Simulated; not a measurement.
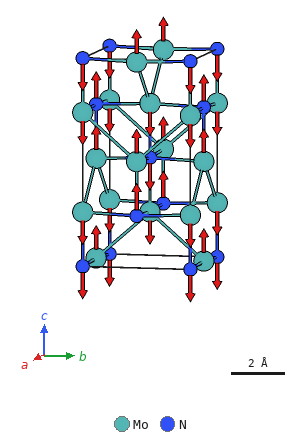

The lowest optical mode of crystalline Mo₂N, space group I4₁/amd (No. 141), at the zone centre. Displacements are drawn as red arrows; their common scale and sign are arbitrary. Style: ball-and-stick. Shown: the conventional cell (2 times the calculation's cell), slightly off an axis. Lengths and directions refer to the drawn axes.

Theory: DFT PBE, scalar-relativistic, plane waves, PAW. (plane-wave cutoff 420 eV; k-point mesh 16 × 16 × 16; occupations gaussian; smearing width 0.15 eV; no spin polarisation)

Is the structure stable against all modes at this point?

Answer. No. This is the B₁g mode at 70i cm⁻¹, the lowest optical level, Raman-active by symmetry. All motion is along c; atoms of one kind move against one another, with no net shift of any sublattice; the kinetic energy is shared as Mo 92 %, N 8 %. The frequency is imaginary, so the structure is unstable against this distortion. Freezing in the drawn pattern lowers the space group from I4₁/amd to Imma (No. 74).

The PBE phonon run behind this took 8.3 min of wall time on 2 threads of AMD EPYC 7B13 (Zen 3), with a peak memory of 2.6 GiB. The command was `dft run input.yaml --threads 2 --pin off --max-ram 5120MiB --backend cpu --events-out ev --progress --plain --runs-dir out`. The host was shared, and the program was a development build.
